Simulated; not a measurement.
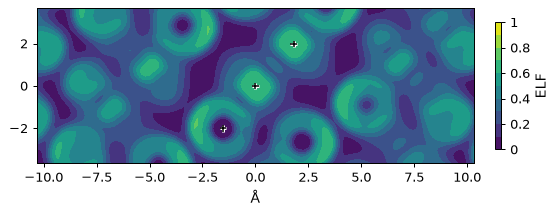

The ELF on a plane through atoms (crosses mark nuclei in the plane).

Level of theory: Kohn-Sham DFT of a periodic cell, LDA, built-in PAW.

Candidates:
A. TePt, a = 3.88 Å, b = 3.88 Å, c = 19.58 Å, α = 90.00°, β = 90.00°, γ = 120.00°. Space group R-3m; not relaxed (largest force 0.7 eV/Å); computed pressure about 6 GPa in this cell.
B. TiSi, a = 3.75 Å, b = 3.56 Å, c = 4.22 Å, α = 90.00°, β = 90.00°, γ = 90.00°. Space group Amm2; a structure from a database of computed crystals, not necessarily the ambient phase; computed pressure about −3 GPa in this cell.

Question: Which candidate gave the map?

Answer: Candidate A: TePt on the (111) plane of the conventional cell, which holds Pt and Te. Te–Pt (2.54 Å): the ELF is about 0.45 at the midpoint.

Cost: of two timed runs behind this (LDA single point; inputs of 2 to 4 atoms), the shorter needed 3.1 s of wall time and the longer 6.5 s, on 2 threads of Arm Neoverse V1 or Arm Neoverse V2. The hosts were shared with other jobs. The program was a development build.
